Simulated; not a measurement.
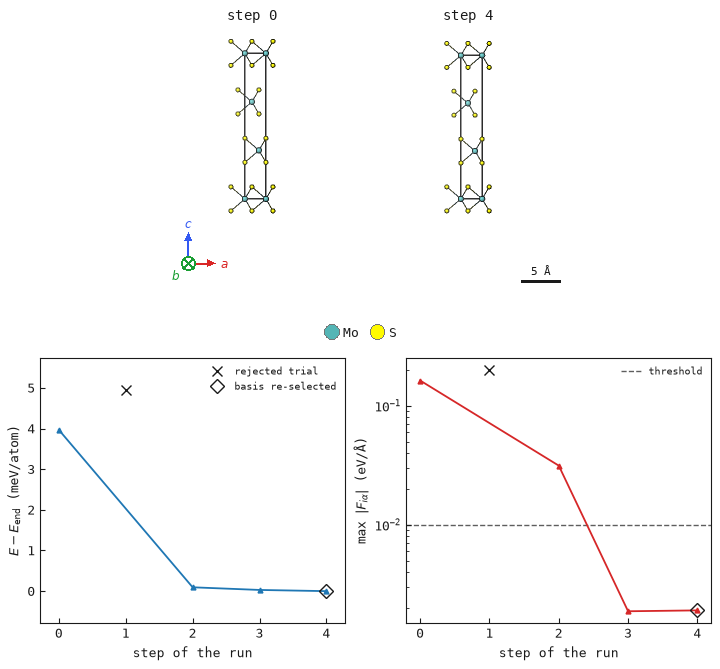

First and last geometry of a relaxation of crystalline MoS₂ (built on the database structure type), with the history of the run. Style: ball-and-stick. Shown: the conventional cell (3 times the calculation's cell), along the b axis. Lengths and directions refer to the drawn axes.

Theory: DFT, r2SCAN+rVV10, plane waves, PAW. Settings: plane-wave cutoff 500 eV; k-point mesh 8 × 8 × 8; occupations fermi dirac; smearing width 0.03 eV; no spin polarisation; cell and atoms relaxed; force threshold 0.01 eV/Å; at most 120 steps.

What do the curves and the structures tell?

Answer. It converged. After 2 accepted moves (4 points after the start) the energy has fallen by 4.0 meV per atom. The largest force component goes from 0.16 to 0.0019 eV/Å. The pressure goes from 2.60 to 0.00 GPa. The line search rejected the trial step at point 1 of the run, counted from 0. The SCF was repeated once at an unchanged geometry on a basis and grid sized afresh for the cell, which shifted the energy by less than 0.05 meV per atom at most. The largest moves relative to the cell, 0.019 Å, are those of S atoms. Mo stays in place. The volume changes by +0.6 %, with a = b 3.143 → 3.175 Å (+1.0 %), c 18.853 → 18.585 Å (−1.4 %). Near-neighbour distances that change, for instance: Mo–S 2.392 → 2.404 Å. The space group stays R3m (No. 160). Cost: 44 s on 2 threads of AMD EPYC 7R13 Processor (Zen 3), with other jobs on the host, peak memory 0.75 GiB.
